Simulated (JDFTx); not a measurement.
## Single-point calculation at one volume of an equation of state of AlRu

- system: AlRu (Pm-3m, 2 atoms in the cell)
- method: Kohn-Sham DFT of a periodic cell, PBE, PseudoDojo-SR-PBE-0.5-standard, no spin polarisation (JDFTx 1.7.0 (patched build))

The structure derives from an entry of the Crystallography Open Database. It belongs to a series of runs on one base structure; here: volume scaled by 0.94.

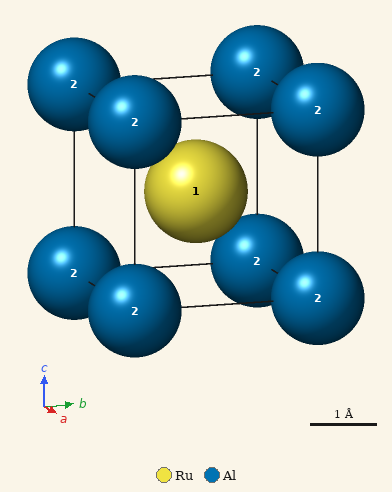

*The input geometry (spheres-only view of the cell of the calculation, seen slightly off an axis; atoms are numbered from 1 in the order of the input).*

The input
```
lattice \
    5.5378987273     0.0000000000     0.0000000000 \
    0.0000000000     5.5378987273     0.0000000000 \
    0.0000000000     0.0000000000     5.5378987273
coords-type Lattice
ion Ru     0.5000000000     0.5000000000     0.5000000000 1
ion Al     0.0000000000     0.0000000000     0.0000000000 1

ion-species pseudo/Ru.upf
ion-species pseudo/Al.upf
elec-cutoff 42 336
elec-ex-corr gga-PBE
kpoint-folding 9 9 9
elec-smearing Fermi 0.0018374661
elec-n-bands 15
electronic-SCF nIterations 100 energyDiffThreshold 1e-09
electronic-minimize nIterations 30 energyDiffThreshold 1e-7
forces-output-coords Cartesian

dump-name run.$VAR
dump End Ecomponents EigStats BandEigs Kpoints Forces Stress
```

Run as:
```bash
jdftx -c 1 -i AlRu.in -o AlRu.out
```

Log
```
*************** JDFTx 1.7.0 (patched build) ***************

Input parsed successfully to the following command list (including defaults):
[... the input with its defaults ...]

---------- Setting up symmetries ----------

Found 48 point-group symmetries of the bravais lattice
Found 48 space-group symmetries with basis
Applied RMS atom displacement 0 bohrs to make symmetries exact.

---------- Initializing the Grid ----------
R =
[       5.5379            0            0  ]
[            0       5.5379            0  ]
[            0            0       5.5379  ]
unit cell volume = 169.838
G =
[    1.13458          0          0  ]
[          0    1.13458          0  ]
[          0          0    1.13458  ]
Minimum fftbox size, Smin = [  48  48  48  ]
Chosen fftbox size, S = [  48  48  48  ]

---------- Initializing tighter grid for wavefunction operations ----------
R =
[       5.5379            0            0  ]
[            0       5.5379            0  ]
[            0            0       5.5379  ]
unit cell volume = 169.838
G =
[    1.13458          0          0  ]
[          0    1.13458          0  ]
[          0          0    1.13458  ]
Minimum fftbox size, Smin = [  36  36  36  ]
Chosen fftbox size, S = [  36  36  36  ]

---------- Exchange Correlation functional ----------
Initalized PBE GGA exchange.
Initalized PBE GGA correlation.

---------- Setting up pseudopotentials ----------
Width of ionic core gaussian charges (only for fluid interactions / plotting) set to 0

Reading pseudopotential file 'pseudo/Ru.upf':
  'Ru' pseudopotential, 'PBE' functional
  Generated using ONCVPSP code by D. R. Hamann
  16 valence electrons, 4 orbitals, 6 projectors, 1001 radial grid points, with lMax = 2
    4S    l: 0   occupation:  2.0   eigenvalue: -2.806593
    4P    l: 1   occupation:  6.0   eigenvalue: -1.705763
    4D    l: 2   occupation:  7.0   eigenvalue: -0.191184
    5S    l: 0   occupation:  1.0   eigenvalue: -0.155807
  Core radius for overlap checks: 1.34 bohrs.

Reading pseudopotential file 'pseudo/Al.upf':
  'Al' pseudopotential, 'PBE' functional
  Generated using ONCVPSP code by D. R. Hamann
  3 valence electrons, 2 orbitals, 6 projectors, 1001 radial grid points, with lMax = 2
    3S    l: 0   occupation:  2.0   eigenvalue: -0.284914
    3P    l: 1   occupation:  1.0   eigenvalue: -0.099668
  Core radius for overlap checks: 1.74 bohrs.

Initialized 2 species with 2 total atoms.

Folded 1 k-points by 9x9x9 to 729 k-points.

---------- Setting up k-points, bands, fillings ----------
Reduced to 35 k-points under symmetry.
Computing the number of bands and number of electrons
Calculating initial fillings.
nElectrons:  19.000000   nBands: 15   nStates: 35

----- Setting up reduced wavefunction bases (one per k-point) -----
average nbasis = 2207.941 , ideal nbasis = 2208.020

---------- Setting up ewald sum ----------
Optimum gaussian width for ewald sums = 1.968264 bohr.
Real space sum over 1331 unit cells with max indices [  5  5  5  ]
Reciprocal space sum over 2197 terms with max indices [  6  6  6  ]

---------- Allocating electronic variables ----------
Initializing wave functions:  linear combination of atomic orbitals
Note: number of bands (15) exceeds available atomic orbitals (14)
Ru pseudo-atom occupations:   s ( 2 0 )  p ( 6 )  d ( 8 )
Al pseudo-atom occupations:   s ( 2 )  p ( 1 )
	FillingsUpdate:  mu: +0.506969479  nElectrons: 19.000000
LCAOMinimize: Iter:   0  F: -97.0048813216969990  |grad|_K:  1.877e-02  alpha:  1.000e+00
	FillingsUpdate:  mu: +0.708959399  nElectrons: 19.000000
LCAOMinimize: Iter:   1  F: -97.2979995793181871  |grad|_K:  2.277e-03  alpha:  3.992e-01  linmin:  2.348e-01  cgtest: -1.267e+00
LCAOMinimize: 	Bad step direction: g.d > 0.
[... 14 lines of inner loops ...]
	FillingsUpdate:  mu: +0.676209565  nElectrons: 19.000000
LCAOMinimize: Iter:   7  F: -97.3048604092782057  |grad|_K:  1.179e-08  alpha:  3.948e-01  linmin: -1.065e-02  cgtest:  3.028e-01
LCAOMinimize: Encountered beta<0, resetting CG.
LCAOMinimize: Converged (|Delta F|<1.000000e-06 for 2 iters).

-------- Electronic minimization -----------
Will mix electronic density at each iteration.
	FillingsUpdate:  mu: +0.676209565  nElectrons: 19.000000
	FillingsUpdate:  mu: +0.663509938  nElectrons: 19.000000
SCF: Cycle:  0   F: -97.362457037942562   dF: -5.760e-02   |Residual|: 1.329e-01   |deigs|: 2.456e-01
	FillingsUpdate:  mu: +0.630603261  nElectrons: 19.000000
SCF: Cycle:  1   F: -97.389354061619130   dF: -2.690e-02   |Residual|: 4.111e-02   |deigs|: 3.655e-02
	FillingsUpdate:  mu: +0.638308720  nElectrons: 19.000000
SCF: Cycle:  2   F: -97.392760813554588   dF: -3.407e-03   |Residual|: 1.178e-02   |deigs|: 8.894e-03
	FillingsUpdate:  mu: +0.637477053  nElectrons: 19.000000
SCF: Cycle:  3   F: -97.392776786066264   dF: -1.597e-05   |Residual|: 1.426e-03   |deigs|: 1.114e-03
	FillingsUpdate:  mu: +0.637694556  nElectrons: 19.000000
SCF: Cycle:  4   F: -97.392780147165780   dF: -3.361e-06   |Residual|: 5.025e-04   |deigs|: 2.691e-04
	FillingsUpdate:  mu: +0.637696925  nElectrons: 19.000000
SCF: Cycle:  5   F: -97.392780284848556   dF: -1.377e-07   |Residual|: 8.695e-05   |deigs|: 7.178e-05
	FillingsUpdate:  mu: +0.637685405  nElectrons: 19.000000
SCF: Cycle:  6   F: -97.392780326668387   dF: -4.182e-08   |Residual|: 3.178e-05   |deigs|: 5.770e-05
	FillingsUpdate:  mu: +0.637679512  nElectrons: 19.000000
SCF: Cycle:  7   F: -97.392780337593564   dF: -1.093e-08   |Residual|: 1.162e-05   |deigs|: 5.329e-05
	FillingsUpdate:  mu: +0.637679335  nElectrons: 19.000000
SCF: Cycle:  8   F: -97.392780340896209   dF: -3.303e-09   |Residual|: 8.157e-06   |deigs|: 1.622e-04
	FillingsUpdate:  mu: +0.637678980  nElectrons: 19.000000
SCF: Cycle:  9   F: -97.392780341828185   dF: -9.320e-10   |Residual|: 5.763e-06   |deigs|: 6.030e-05
	FillingsUpdate:  mu: +0.637678858  nElectrons: 19.000000
SCF: Cycle: 10   F: -97.392780342063503   dF: -2.353e-10   |Residual|: 5.923e-06   |deigs|: 2.456e-05
SCF: Converged (|Delta E|<1.000000e-09 for 2 iters).

Setting wave functions to eigenvectors of Hamiltonian

# Stress tensor in Cartesian coordinates [Eh/a0^3]:
[ -0.000602302            0            0  ]
[            0 -0.000602302            0  ]
[            0            0 -0.000602302  ]

# Ionic positions in lattice coordinates:
ion Ru   0.500000000000000   0.500000000000000   0.500000000000000 1
ion Al   0.000000000000000   0.000000000000000   0.000000000000000 1

# Forces in Cartesian coordinates:
force Ru  -0.000000000000000  -0.000000000000000  -0.000000000000000 1
force Al  -0.000000000000000  -0.000000000000000   0.000000000000000 1

# Energy components:
   Eewald =      -74.8361179935456562
       EH =       22.0211484151560200
     Eloc =      -74.3324505163913045
      Enl =        8.1371468314292219
      Exc =      -18.3060606007247344
 Exc_core =        6.0498632573225040
       KE =       33.8742113019854685
-------------------------------------
     Etot =      -97.3922593047684870
       TS =        0.0005210372950151
-------------------------------------
        F =      -97.3927803420635030

IonicMinimize: Iter:   0  F: -97.392780342063503  |grad|_K:        nan
IonicMinimize: None of the convergence criteria satisfied after 0 iterations.

#--- Lowdin population analysis ---
# oxidation-state Ru -0.021
# oxidation-state Al +0.123

Dumping 'run.eigStats' ...
	eMin: -2.000511 at state 0 ( [ +0.000000 +0.000000 +0.000000 ] spin 0 )
	HOMO: +0.637598 at state 18 ( [ +0.111111 +0.111111 +0.444444 ] spin 0 )
	mu  : +0.637679
	LUMO: +0.640402 at state 5 ( [ +0.000000 +0.111111 +0.111111 ] spin 0 )
	eMax: +1.202674 at state 9 ( [ +0.000000 +0.222222 +0.222222 ] spin 0 )
	HOMO-LUMO gap: +0.002804
	Optical gap  : +0.005620 at state 5 ( [ +0.000000 +0.111111 +0.111111 ] spin 0 )
Done!
```

Key numbers

```tsv
quantity	value
outcome	converged
space group (tolerance 0.01 Å)	Pm-3m (221)
electrons treated	19
free energy	−2650.1926 eV
Fermi energy	17.352 eV
gap on the k-point mesh	none (metallic)
pressure	17.72 GPa
largest force (length of the vector)	under 0.001 eV/Å
hardware	1 thread of Arm Neoverse V1, 24 GiB of memory available, shared host
wall time	50 s
peak memory	0.1 GiB
```

Remarks

The cell is under a pressure of 17.7 GPa at this level, so it is not at its volume of zero pressure.
